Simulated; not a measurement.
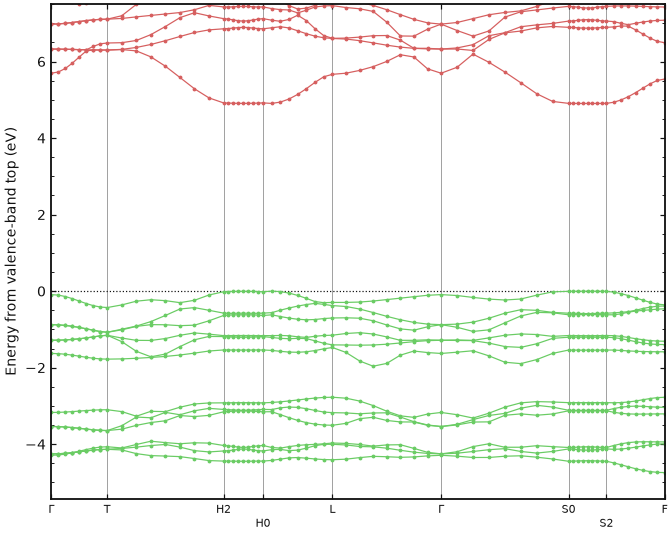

Band structure. Energies are counted from the top of the valence band. The path runs straight from each named point to the next.

> Which of these calculations gave it?
A. YOF, space group R-3m (No. 166), 6 atoms in the cell; PBE
B. Ag, space group P6_3/mmc, 2 atoms in the cell; PBE
C. HgTe, space group Fm-3m (No. 225), 2 atoms in the cell; PBE

A. An insulator. The gap along this path is 4.90 eV and direct: both edges lie between H0 and L. The top valence band spans 0.4 eV and the lowest conduction band 1.4 eV. The direct gaps are 4.94 eV at H2, 4.91 eV at S2 and 5.90 eV at F. A rhombohedral lattice: the path Γ–T–H2–H0–L–Γ–S0–S2–F runs through the special points of its Brillouin zone.

DFT, PBE, all-electron PAW with datasets made for the crystal, scalar-relativistic, no spin polarisation, 8×8×8 k mesh, Fermi-Dirac smearing of 0.01 eV.

The atoms aren't at rest in this cell (largest force 1.0 eV/Å), so the relaxed material can differ.

Timing: 3 timed runs behind this (inputs of 2 to 6 atoms) took 18 to 38 s of wall time each, on 1 to 2 threads of various AMD EPYC and Intel Xeon processors. The hosts were shared with other jobs. The program was a development build.
